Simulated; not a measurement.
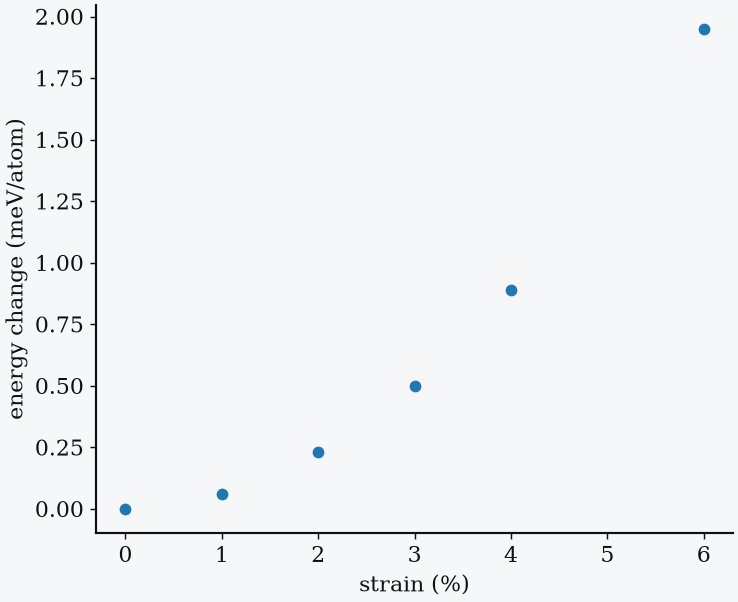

The figure shows the energy change against strain.

Method: energy, stress and cell of a relaxed crystal along a series of strains, atoms and what the cell freedom names relaxed within the symmetry; stress is positive in compression; plane waves with PAW datasets, Γ-centred k mesh; energies extrapolated to zero smearing. Level: PBEsol, no spin polarisation.

Q: For which of these solids was it computed?
A. ZrS₂, P-3m1 (No. 164), 22.4 Å³/atom, strain kind clamped c
B. MoS₂, R3m (No. 160), 17.9 Å³/atom, strain kind shear ca
C. NbP, I4_1md (No. 109), 15.6 Å³/atom, strain kind biaxial ab

A: B, MoS₂: energy change from 0.00 meV/atom to 1.95 meV/atom. The others give: NbP, energy change from 0.00 meV/atom to 34.11 meV/atom; ZrS₂, energy change from 0.00 meV/atom to 1.68 meV/atom.

For NbP, limits of the calculation: a crossing between the sampled k points may be missed; given cell holds a small stress on this mesh.

For ZrS₂, limits of the calculation: a crossing between the sampled k points may be missed.

Cost: 20 timed runs behind this (inputs of 3 to 9 atoms) took 5.1 s to 3.5 min of wall time each (median 2.6 min), on one thread of various AMD EPYC, Arm Neoverse and Intel Xeon processors. The hosts were shared, so the times are rough. The program was a development build.
